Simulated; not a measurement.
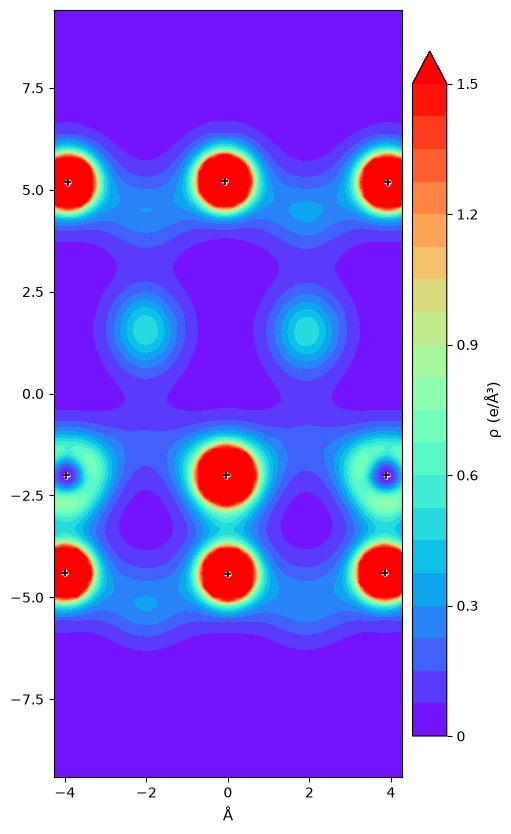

The valence electron density on a plane through atoms (crosses mark nuclei in the plane).

Theory: DFT PBEsol, scalar-relativistic, plane waves, PAW.

Candidates:
A. Sn, a = 3.07 Å, b = 3.07 Å, c = 5.07 Å, α = 90.00°, β = 90.00°, γ = 90.00°. Space group I4/mmm; changed on purpose from its base cell (strain -0.050 along x and y, +0.000 along z, atoms carried along); computed pressure about 7 GPa in this cell.
B. Ga2AsP (slab), a = 3.92 Å, b = 6.80 Å, c = 25.43 Å, α = 90.00°, β = 90.00°, γ = 90.00°. Not relaxed (largest force component 0.8 eV/Å).
C. CdTe (slab), a = 4.58 Å, b = 8.81 Å, c = 28.46 Å, α = 90.00°, β = 90.00°, γ = 105.09°. Not relaxed (largest force 0.9 eV/Å).

### Which system is this?

Candidate B: Ga2AsP on the (110) plane of the calculation cell, a cut from vacuum to vacuum, which holds Ga, P and As. Ga–P (2.39 Å): the density is about 0.5 e/Å³ at the midpoint. Ga–As (2.42 Å): the density is about 0.5 e/Å³ at the midpoint.

Time and hardware: 3 timed runs behind this (PBEsol single point) took 13 s to 2.2 min of wall time each, on 2 threads of Intel Xeon at 2.7 GHz. The hosts were shared, so the times are rough. The program was a development build.
